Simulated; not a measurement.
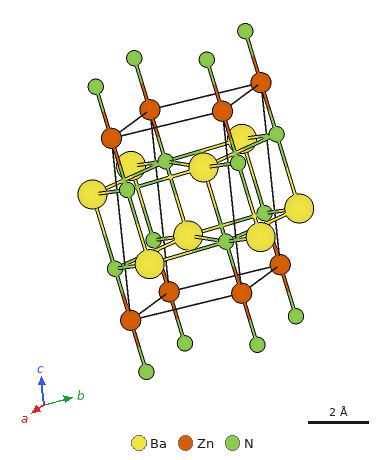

Drawn in the ball-and-stick manner and seen slightly off an axis. The edges of the simulation cell are marked. Atoms just outside the outline that bond to atoms inside are added.

```yaml
crystal:
  lattice:
    - [0.00000, 4.12390, 0.00000]
    - [4.12390, 0.00000, 0.00000]
    - [2.06195, 2.06195, -6.48333]
  atoms:
    - { symbol: Ba, position: [0.34430, 0.34430, 0.31140] }
    - { symbol: Ba, position: [0.65570, 0.65570, 0.68860] }
    - { symbol: Zn, position: [0.00000, 0.00000, 0.00000] }
    - { symbol: N, position: [0.14110, 0.14110, 0.71780] }
    - { symbol: N, position: [0.85890, 0.85890, 0.28220] }
```

Electronic-structure method: DFT, PAW plane waves, LDA. Parameters: a kinetic-energy cutoff of 420 eV, the zone sampled with 7×7×7 points, Methfessel-Paxton smearing of 0.024 eV, no spin polarisation.

**List the Bader charges.**

Ba +1.30 e; Zn +0.47 e; N -1.54 e.

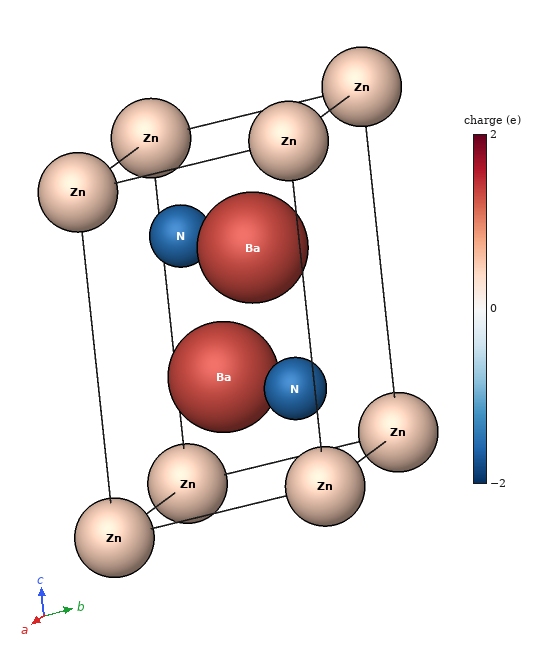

The atoms coloured by those charges.

Where the cell comes from: a structure as deposited in the Crystallography Open Database, scaled to 98.0 % of the listed volume. No relaxation was applied. It was run through an electronic-structure code as a DFT input.

Cost: the run behind this (5 atoms in its input) needed 29 s on one thread (processor not recorded). The program was a development build.
